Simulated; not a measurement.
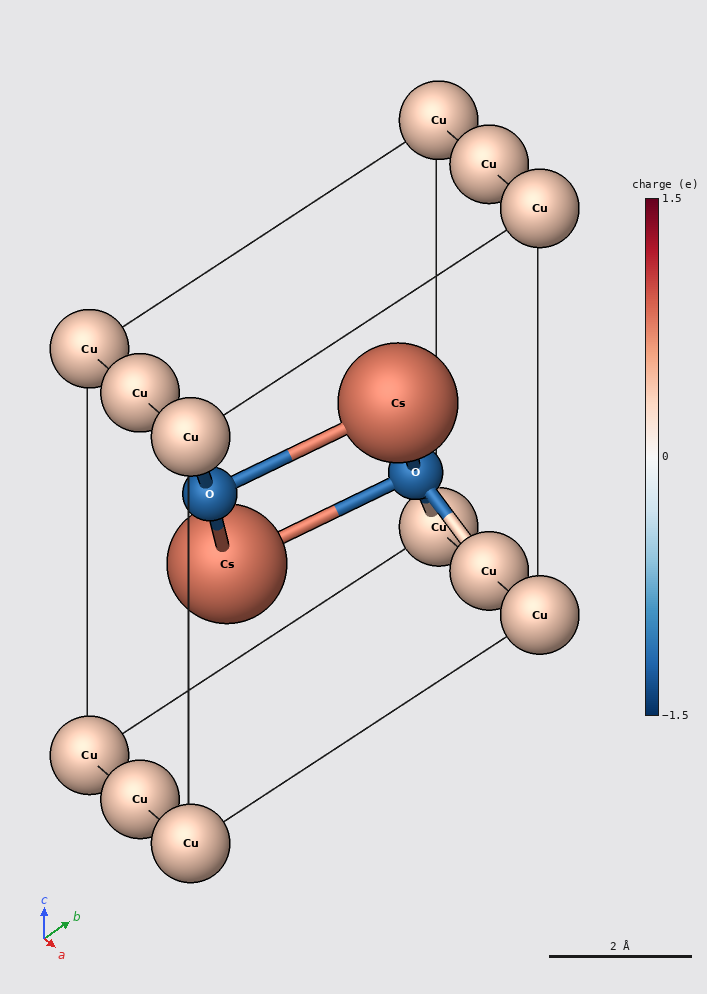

A ball-and-stick rendering, viewed slightly off an axis. Thin lines show the simulation cell, with boundary atoms drawn in all their periodic places. The atoms of this CsCuO cell are coloured by their Bader charge.

Results below were computed with DFT, PAW plane waves, PBE; the settings were a kinetic-energy cutoff of 420 eV, 5×5×5 k-mesh, Fermi-Dirac smearing of 0.1 eV, no spin polarisation.

**Which atoms are positive and which negative?**

Most positive: Cs; most negative: O. Charges: about Cs +0.8 e; Cu +0.4 e; O -1.2 e.

The model is a structure as deposited in the Crystallography Open Database, scaled to 100.8 % of the listed volume; its atoms and cell weren't optimised. It went into a calculation with the program.

At this level of theory the cell isn't at rest (force components up to 0.7 eV/Å), so its distances can differ from those at equilibrium, the more so the softer the solid.

Time and hardware: the run behind this (6 atoms in its input) took 72 s (wall time) on one thread (processor not recorded). The program was a development build.
